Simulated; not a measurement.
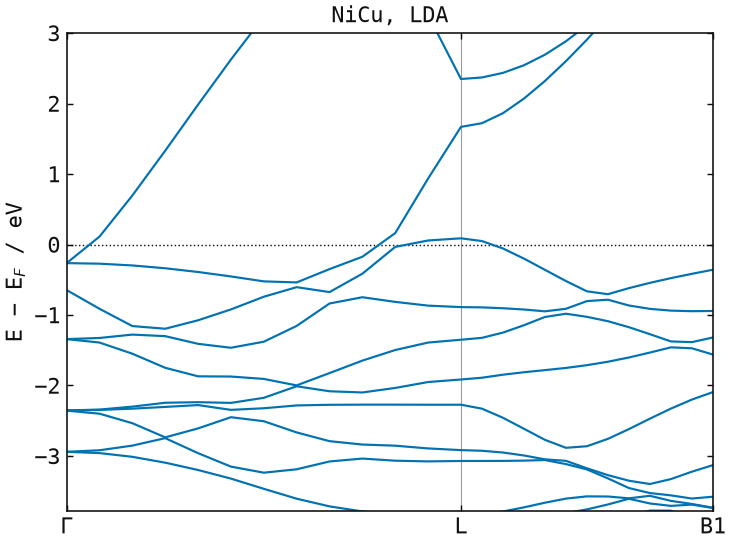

Band structure. Energies are counted from the Fermi level.

Input of the run:

```yaml
crystal:
  lattice:
    - [1.2389857026, 0.7153287289, 4.0715166638]
    - [-1.2389857026, 0.7153287289, 4.0715166638]
    - [0.0, -1.4306574578, 4.0715166638]
  atoms:
    - { symbol: Cu, position: [0.0, 0.0, 0.0], spin: 0.6 }
    - { symbol: Ni, position: [0.5, 0.5, 0.5], spin: 1.0 }
kpoints:
  mp_grid: { grid: [12, 12, 12] }
  band_path:
    path:
      - [0.0, 0.0, 0.0]
      - [0.5, 0.0, 0.0]
      - [0.5, 0.1872448789, -0.1872448789]
    npoints: 12
scf:
  occupations: { method: fermi_dirac, width: 0.05 }
hamiltonian:
  xc: lda
  pseudopotentials: { kind: all_electron, lapw: { basis_error: 0.001 } }
magnetization:
  spin_polarized: true
output:
  forces: true
  stress: true
  eigenvalues: true
```

System: NiCu, space group R-3m (No. 166), 2 atoms in the primitive cell.

Computed with an electronic-structure code: LDA, all-electron LAPW, collinear spin, ferromagnetic start that ends with little or no moment, no spin-orbit coupling, 12×12×12 k mesh, Fermi-Dirac smearing of 0.05 eV.

Metal, semiconductor or insulator?

Answer. A metal: bands cross the Fermi level along this path.

On which lines of the path do bands cross the Fermi level?

Answer. Bands cross the Fermi level on every line of the path.

Which levels at L lie nearest to the Fermi level?

Answer. At L the nearest levels lie 0.89 eV below and 0.09 eV above the Fermi level.

The cell is at −9 GPa in this functional. The cell comes from a database of computed structures, and whether it is the stable form of this composition wasn't checked. Bands are joined in order of energy, so crossings between the computed points show as kinks or gaps. In reduced coordinates of the cell that was run, L is (0.5, 0, 0) and B1 is (0.5, 0.187, −0.187).

Run time: the LDA band structure behind this (2 atoms in its input) needed 88 s (wall time) on 2 threads of Intel Xeon at 2.7 GHz, with a peak memory of 1 GiB. The command was `dft run input.yaml --threads 2 --pin off --max-ram 6144MiB --backend cpu --events-out ev --progress --plain --runs-dir out`. The host was shared, and the program was a development build.
